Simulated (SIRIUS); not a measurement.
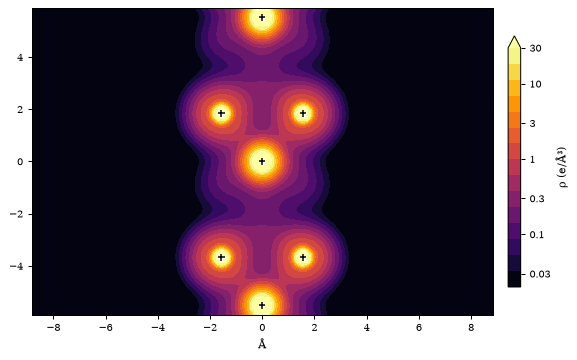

The total electron density on a plane through atoms (crosses mark nuclei in the plane).

Computed with SIRIUS, Kohn-Sham DFT of a periodic cell, PBE, all-electron FP-LAPW.

Candidates:
A. WS2, a = 3.18 Å, b = 3.18 Å, c = 16.95 Å, α = 90.00°, β = 90.00°, γ = 120.00°. Space group P-6m2; a cell that goes back to a database of computed crystals (as listed there, or changed since), not necessarily the ambient phase.
B. Se, a = 4.37 Å, b = 4.37 Å, c = 4.95 Å, α = 90.00°, β = 90.00°, γ = 120.00°. Space group P3₁21; not relaxed (largest force 0.4 eV/Å).
C. MgO, a = 4.19 Å, b = 4.19 Å, c = 4.19 Å, α = 90.00°, β = 90.00°, γ = 90.00°. Space group Fm-3m; a cell that goes back to a database of computed crystals (as listed there, or changed since), not necessarily the ambient phase.

Q: Which candidate gave the map?

A: Candidate A: WS2 on the (110) plane of the conventional cell, which holds W and S. W–S (2.41 Å): ρ at the midpoint is about 0.63 e/Å³.

Wall times: PBE single point (2 atoms), 48 s; PBE band structure (2 runs, 3 atoms), 3.2 to 15 min each. They ran on one thread of Arm Neoverse V2. Each time covers all that its run computed. The hosts were shared with other jobs.
